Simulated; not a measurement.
System: Al3GaN4.

```
Al Ga N
1.0
     4.39509    0.00000    0.00000
     0.00000    4.39509    0.00000
     0.00000    0.00000    4.39509
Al Ga N
3 1 4
Direct
  0.50000 0.50000 0.00000
  0.50000 0.00000 0.50000
  0.00000 0.50000 0.50000
  0.00000 0.00000 0.00000
  0.74449 0.74449 0.25551
  0.74449 0.25551 0.74449
  0.25551 0.74449 0.74449
  0.25551 0.25551 0.25551
```

Space group P-43m; a cell that goes back to a database of computed crystals (as listed there, or changed since), not necessarily the ambient phase; started from the database structure prototype, which need not be the ambient phase.

Method: DFT, r2SCAN+rVV10, plane waves, PAW.

**What can the converged valence pseudo-density and electron localisation function tell about the bonding?**

Al–N (1.89 Å): ρ at the midpoint is about 0.69 e/Å³; the ELF peaks at about 0.90 between the atoms; a shared but strongly polarised pair.
Ga–N (1.95 Å): the density is about 0.74 e/Å³ at the midpoint; the ELF peaks at about 0.85 in the valence shell of N, 0.7 Å from its nucleus, and is about 0.45 at the midpoint.

**Does the calculation make it a metal, or give it a gap?**

It is gapped, with a Kohn–Sham gap of 4.0 eV on the k-point mesh (the band edges may lie off the mesh, which would make the gap smaller).

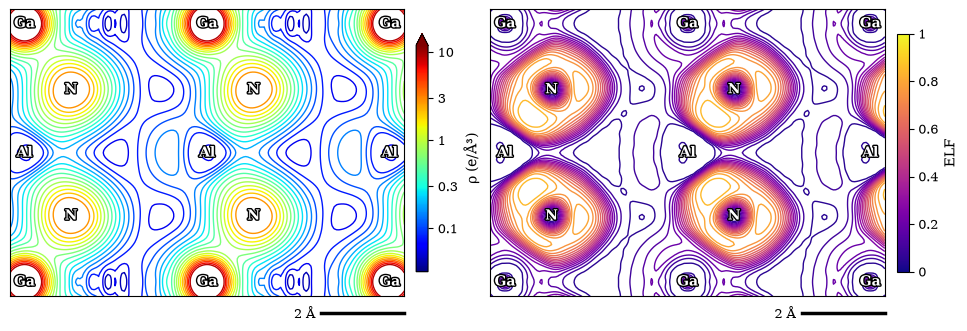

Computed valence pseudo-density and electron localisation function on the (011̄) plane of the conventional cell, in this order. 

The density is the valence pseudo-density of a PAW calculation; it isn't the true density close to the nuclei.

Run time: the r2SCAN+rVV10 relaxation behind this (8 atoms in its input) took 9.9 s on 4 threads of Intel Xeon Platinum 8488C (Sapphire Rapids), with a peak memory of 0.65 GiB. Launch command: `dft run input.yaml --threads 4 --pin off --max-ram 4608MiB --backend cpu --events-out ev --progress --plain --runs-dir out`. The host was shared, so the time is rough. The program was a development build.
